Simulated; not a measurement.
**Single-point calculation of ZrO2**

ZrO2 (P2₁/c, 12 atoms in the cell), computed with DFT PBEsol, scalar-relativistic, plane waves, PAW, no spin polarisation.

The structure derives from a Materials Project entry. Figures and captions count atoms from 1; the log counts them from 0 in places.

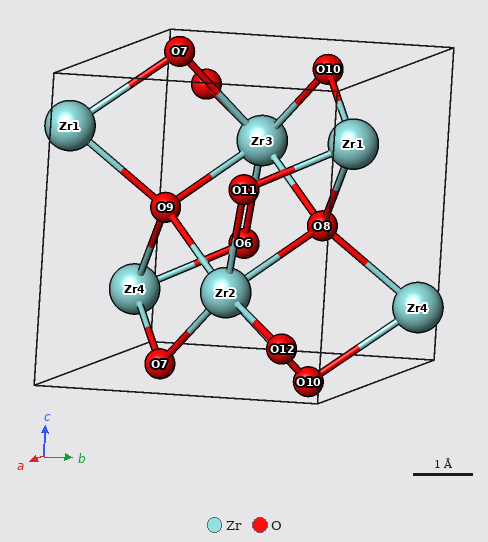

Fig. 1: The structure as given in the input (ball-and-stick view of the cell of the calculation, seen slightly off an axis; atoms are numbered from 1 in the order of the input). An atom can appear more than once, as a periodic image. Near neighbours in the periodic cell (some may lie outside the picture): Zr has 7 O at 2.06 to 2.26 Å; O has 3 Zr at 2.06 to 2.16 Å; O has 4 Zr at 2.16 to 2.26 Å.

### The input
```yaml
crystal:
  lattice:
    - [5.1539878368, 0.0, 0.0]
    - [0.0, 5.22810872, 0.0]
    - [-0.8738660202, 0.0, 5.2575678148]
  atoms:
    - { symbol: Zr, position: [0.72369083, 0.95785343, 0.79040241] }
    - { symbol: Zr, position: [0.72369083, 0.54214657, 0.29040241] }
    - { symbol: Zr, position: [0.27630917, 0.45785343, 0.70959759] }
    - { symbol: Zr, position: [0.27630917, 0.04214657, 0.20959759] }
    - { symbol: O, position: [0.0692086, 0.16628806, 0.84382813] }
    - { symbol: O, position: [0.0692086, 0.33371194, 0.34382813] }
    - { symbol: O, position: [0.55069697, 0.25742044, 0.02139567] }
    - { symbol: O, position: [0.44930303, 0.75742044, 0.47860433] }
    - { symbol: O, position: [0.55069697, 0.24257956, 0.52139567] }
    - { symbol: O, position: [0.44930303, 0.74257956, 0.97860433] }
    - { symbol: O, position: [0.9307914, 0.66628806, 0.65617187] }
    - { symbol: O, position: [0.9307914, 0.83371194, 0.15617187] }
basis:
  ecutwfc: 420
kpoints:
  mp_grid: { grid: [4, 4, 4] }
hamiltonian:
  xc: pbesol
scf:
  occupations: { method: gaussian, width: 0.1 }
output:
  forces: true
  stress: true
  eigenvalues: true
```

Machine: 8 threads of Arm Neoverse V2, 24 GiB of memory available, shared host.

Command:
```bash
dft run input.yaml --threads 8 --pin off --max-ram 16384MiB --backend cpu --events-out ev --progress --plain --runs-dir out
```

### Log
```
Engine: dft, aarch64-unknown-linux-gnu
Pseudopotentials: kind: paw
Pseudopotential: Zr, paw, valence charge 12, recommended cutoff 420 eV (normal), Zr.paw
Pseudopotential: O, paw, valence charge 6, recommended cutoff 420 eV (normal), O.paw
Functional definition: PBEsol
  exchange = pbesol_x
  correlation = pbesol_c
Crystal: 12 atoms, lattice volume = 141.668 Å³
Basis set: ecut = 420 eV, 2769 PW (Γ), exchange–correlation on 72×72×72 points (8 copies of the dense FFT grid, shifted against one another)
Bands: 60, of which v1, the nominal top of the filled ones, is band 48 counted from 1 (47 counted from 0)
Symmetry: 4 space group operations
Space group: P21/c (ITA 14), of the structure as read, at distance tolerance 5.2e-5 Å
k-points: 30 of 64
Non-local potential: Zr, projectors of the file, l = 0: 3, l = 1: 2, l = 2: 2, l = 3: 2
Non-local potential: O, projectors of the file, l = 0: 2, l = 1: 2, l = 2: 1
PAW form: soft (Blöchl's): semilocal exchange-correlation on the pseudo side does not see the compensation charge
PAW frozen core: Zr, regenerated for the run's functional, and the local potential with it (the file was generated under x = pbe(κ = 0.804, μ = 0.2195149727645171), c = pbe(β = 0.06672455060314922))
PAW frozen core: O, regenerated for the run's functional, and the local potential with it (the file was generated under x = pbe(κ = 0.804, μ = 0.2195149727645171), c = pbe(β = 0.06672455060314922))
PAW one-centre angular grid: Zr, 590 points (default); XC on 64 Gauss nodes
PAW one-centre angular grid: O, 110 points (default); XC on 64 Gauss nodes
Initial density: superposition of atomic densities (neutral atoms: chi_scale 0, normalization atom), corrected by the library's trained network
Initial wavefunctions: pseudopotential atomic-orbital guess
Functional: x = pbesol(κ = 0.804, μ = 0.12345679012345678), c = pbesol(β = 0.046)
SCF iter   1: F=—  HF=-21023.159680 eV  |F-HF|=—  |Δ(HF+E_count)|=         —  Δρ=1.84e-2  dr2=3.97e-1  ethr=1.77e-3  ⟨swp⟩=5.0  Hψ=6857  notcnv=0
preconditioner: auto → Resta (q_TF=auto, 2.557 Å⁻¹)  ε∞=4.1  [insulator: Δε(μ)=3.387 eV  Ē_g=16.523 eV  σ=0.100 eV  W_gap=1.00  n_scr=34 (ndim 8)  ℏωp=29.3 eV  f_vac=0.028  D(μ)=0.00/eV (n_scr^D=0)  ε∞_Penn≈4.1]
SCF iter   2: F=—  HF=-21023.070479 eV  |F-HF|=—  |Δ(HF+E_count)|=   8.92e-2  Δρ=5.05e-3  dr2=2.34e-2  ethr=4.14e-4  ⟨swp⟩=2.0  Hψ=3098  notcnv=0  defer=184
SCF iter   3: F=—  HF=-21023.065977 eV  |F-HF|=—  |Δ(HF+E_count)|=   4.50e-3  Δρ=1.78e-3  dr2=2.70e-3  ethr=2.43e-5  ⟨swp⟩=2.0  Hψ=2473  notcnv=0  defer=94
automatic band count: iteration 3 solves 57 bands in place of 60: the levels show a gap, and the empty bands left out lie too high to hold charge; the band table lists the bands solved (type scf.n_extra_bands for more)
SCF iter   4: F=—  HF=-21023.066221 eV  |F-HF|=—  |Δ(HF+E_count)|=   2.44e-4  Δρ=3.72e-4  dr2=1.85e-4  ethr=2.81e-6  ⟨swp⟩=2.0  Hψ=2861  notcnv=0  defer=94
SCF iter   5: F=—  HF=-21023.066232 eV  |F-HF|=—  |Δ(HF+E_count)|=   1.15e-5  Δρ=1.97e-4  dr2=5.18e-5  ethr=1.92e-7  ⟨swp⟩=2.0  Hψ=2576  notcnv=0  defer=94
SCF iter   6: F=—  HF=-21023.066208 eV  |F-HF|=—  |Δ(HF+E_count)|=   2.44e-5  Δρ=3.72e-5  dr2=2.29e-6  ethr=5.39e-8  ⟨swp⟩=2.0  Hψ=2450  notcnv=0  defer=94
SCF iter   7: F=—  HF=-21023.066210 eV  |F-HF|=—  |Δ(HF+E_count)|=   1.88e-6  Δρ=9.88e-6  dr2=1.84e-7  ethr=2.39e-9  ⟨swp⟩=2.0  Hψ=2328  notcnv=0  defer=94
SCF iter   8: F=-21023.066210 eV  HF=-21023.066210 eV  |F-HF|=4.02e-9  |Δ(HF+E_count)|=   1.71e-7  Δρ=2.26e-6  dr2=8.20e-9  ethr=1.04e-10  ⟨swp⟩=9.6  Hψ=6427  notcnv=0
SCF 1 converged in 8 iterations: F = -21023.066210 eV  dr2 = 8.20e-9
  greatest PAW one-centre occupation: 0.996 electrons in one spin orbital (limit 2), on the Zr atom at site 3 (counted from 0), in its partial waves of l = 0
SCF converged after 8 iterations
Free energy (F): -21023.066210 eV
Harris-Foulkes:  -21023.066210 eV  (|F-HF|=4.02e-9)
Internal energy: -21023.066210 eV  (E = F + TS)
E sigma→0 (E₀):  -21023.066210 eV
Fermi energy:    12.055395 eV
--- Per-component energies (eV) ---
  E_band       = -382.199922
  E_kinetic    = 2740.748086
  E_local      = -5094.284265  (includes V_loc(G=0)·N_el)
  E_nonlocal   = 694.656700
  E_hartree    = 1700.298467
  E_xc         = -1232.397726
  E_vxc        = -1519.399309  (∫ρ·V_xc dr)
  E_paw        = -12813.801701  (= ΣΔE_a)
  E_vpaw       = -604.539223  (= ΣTr[D̂ρ^β])
  E_aug_tail   = 0.019827  (compensation charges beyond the density's cutoff)
  E_ewald      = -7019.250783
  E_core_change = 0.945185  (= ΣΔE_core)
  E_smearing   = -0.000000  (= −TS)
  E_closure    = -0.000000  (closes the sum)
  Σ components = -21023.066210   (vs F -21023.066210, Δ=0.00e0)
--- Forces (eV/Å), atoms counted from 1 ---
  atom   1  Zr    -0.03803726    -0.06755305     0.01570352
  atom   2  Zr    -0.03803726     0.06755305     0.01570352
  atom   3  Zr     0.03803726    -0.06755305    -0.01570352
  atom   4  Zr     0.03803726     0.06755305    -0.01570352
  atom   5  O     -0.00788234    -0.00784275     0.02948634
  atom   6  O     -0.00788234     0.00784275     0.02948634
  atom   7  O     -0.04321865     0.00084144     0.00836286
  atom   8  O      0.04321865     0.00084144    -0.00836286
  atom   9  O     -0.04321865    -0.00084144     0.00836286
  atom  10  O      0.04321865    -0.00084144    -0.00836286
  atom  11  O      0.00788234    -0.00784275    -0.02948634
  atom  12  O      0.00788234     0.00784275    -0.02948634
  max |Σ_I F_I| component: 6.94e-18 eV/Å
--- Stress (GPa, compression-positive) ---
       -3.196192       0.000000      -0.363572
        0.000000      -3.207004       0.000000
       -0.363572       0.000000      -3.338056
  P = ⅓ Tr σ = -3.2471 GPa (-32.471 kbar)
--- Band table (eV; the first three rows and the last of 30) ---
  k-point 0: bands = ["-37.1359", "-37.0738", "-37.0663", "-37.0650", "-15.8206", "-15.7580", "-15.7538", "-15.4172", "-15.3275", "-15.2772", "-15.2136", "-15.1805", "-15.1430", "-15.1143", "-15.0698", "-14.9903", "-7.2356", "-6.2384", "-6.0543", "-5.9784", "-5.4519", "-5.3609", "-5.1484", "-5.0347", "5.2219", "5.2325", "5.7296", "5.8525", "5.8653", "6.2176", "7.0306", "7.1919", "7.4542", "7.6363", "7.7358", "7.7808", "8.3916", "8.4566", "8.4807", "8.5020", "8.6728", "9.1215", "9.1661", "9.4414", "9.6542", "9.7649", "10.0799", "10.2669", "14.2234", "14.5864", "14.8847", "15.1537", "15.2081", "15.6285", "15.7781", "16.0522", "16.0907"]
  k-point 1: bands = ["-37.1265", "-37.0816", "-37.0665", "-37.0665", "-15.7652", "-15.7044", "-15.6643", "-15.4766", "-15.4178", "-15.2295", "-15.2237", "-15.2021", "-15.1498", "-15.1093", "-15.0827", "-15.0805", "-6.9921", "-6.1700", "-6.0408", "-5.9690", "-5.5193", "-5.4403", "-5.2749", "-5.1023", "5.3780", "5.5160", "5.8453", "5.9950", "6.2393", "6.4404", "6.8445", "7.1108", "7.1421", "7.5835", "7.7266", "7.8718", "8.0187", "8.2549", "8.3527", "8.5660", "8.7736", "8.8809", "9.0739", "9.3335", "9.6253", "9.7072", "9.9132", "10.0376", "14.3020", "14.6124", "14.6407", "15.0304", "15.5549", "15.6299", "16.0216", "16.0391", "16.2718"]
  k-point 2: bands = ["-37.1038", "-37.1038", "-37.0668", "-37.0668", "-15.6208", "-15.6208", "-15.5839", "-15.5839", "-15.4174", "-15.4174", "-15.1799", "-15.1799", "-15.1677", "-15.1677", "-15.1029", "-15.1029", "-6.4228", "-6.4228", "-6.0400", "-6.0400", "-5.4818", "-5.4818", "-5.3130", "-5.3130", "5.7416", "5.7416", "6.1854", "6.1854", "6.5353", "6.5353", "6.8481", "6.8481", "7.2287", "7.2287", "7.5402", "7.5402", "7.9246", "7.9246", "8.4248", "8.4248", "8.7568", "8.7568", "9.2567", "9.2567", "9.5270", "9.5270", "9.8116", "9.8116", "14.4669", "14.4669", "14.7448", "14.7448", "15.6892", "15.6892", "16.1691", "16.1691", "16.3171"]
  k-point 29: bands = ["-37.0937", "-37.0937", "-37.0767", "-37.0767", "-15.7843", "-15.7843", "-15.7268", "-15.7268", "-15.2130", "-15.2130", "-15.1436", "-15.1436", "-15.1273", "-15.1273", "-15.0538", "-15.0538", "-6.5324", "-6.5324", "-6.2732", "-6.2732", "-5.2750", "-5.2750", "-5.1603", "-5.1603", "5.9761", "5.9761", "6.2649", "6.2649", "6.4636", "6.4636", "6.8474", "6.8474", "7.5445", "7.5445", "7.6371", "7.6371", "8.0468", "8.0468", "8.1655", "8.1655", "8.7881", "8.7881", "9.0632", "9.0632", "9.2535", "9.2535", "9.5888", "9.5888", "14.3125", "14.3125", "14.8465", "14.8465", "15.2305", "15.2305", "15.5775", "15.5775", "16.4217"]
```

### Summary

```json
{"quantity": "outcome", "value": "converged"}
{"quantity": "space group (tolerance 0.01 Å)", "value": "P2₁/c (14)"}
{"quantity": "electrons treated", "value": "96"}
{"quantity": "free energy", "value": "−21023.0662 eV"}
{"quantity": "Fermi energy", "value": "12.055 eV"}
{"quantity": "gap on the k-point mesh", "value": "3.58 eV"}
{"quantity": "pressure", "value": "−3.25 GPa"}
{"quantity": "largest force (length of the vector)", "value": "0.079 eV/Å"}
{"quantity": "wall time", "value": "2.1 s (CPU time 14 s)"}
{"quantity": "peak memory", "value": "0.77 GiB"}
```
